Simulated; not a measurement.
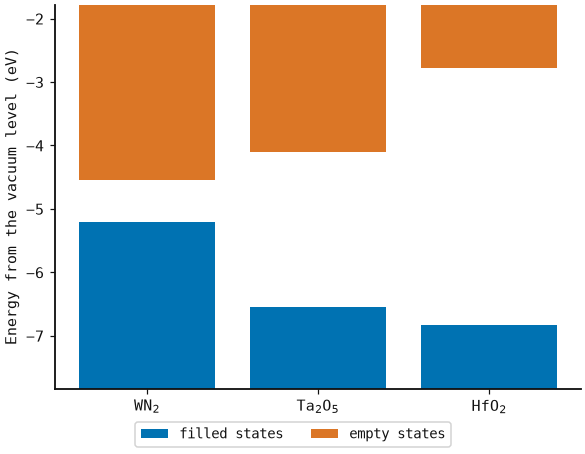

Band edges of slabs and sheets against the vacuum level (both faces alike; atoms relaxed; no spin-orbit coupling; edges read on the k mesh, good to about 0.1 eV). DFT PBE, scalar-relativistic, plane waves, PAW, no spin polarisation.

The systems: a (110) slab cut from WN2 (R-3m), ended by WN₂ planes, 21 atoms in the cell; a (100) slab cut from Ta2O5 (P2/m), ended by O planes, 21 atoms in the cell; a (111) slab cut from HfO2 (Fm-3m), ended by O planes, 12 atoms in the cell.

**Give the ionisation potentials and electron affinities.**

WN2(110): ionisation potential 5.20 eV, electron affinity 4.54 eV; Ta2O5(100): ionisation potential 6.54 eV, electron affinity 4.10 eV; HfO2(111): ionisation potential 6.83 eV, electron affinity 2.78 eV.

**If HfO2(111) and WN2(110) were joined without any interface dipole, what line-up would they form?**

By the vacuum levels alone it would be type I (straddling): both edges of WN2(110) lie inside the gap of HfO2(111), so electrons and holes both collect in WN2(110).

Semilocal functionals usually give gaps that are too small.

Run times: 3 timed runs behind this (PBE relaxation; inputs of 12 to 21 atoms) needed 2.3 to 10 min of wall time each, on 2 to 4 threads of Arm Neoverse V1 or Arm Neoverse V2. The hosts were shared, so the times are rough. The program was a development build.
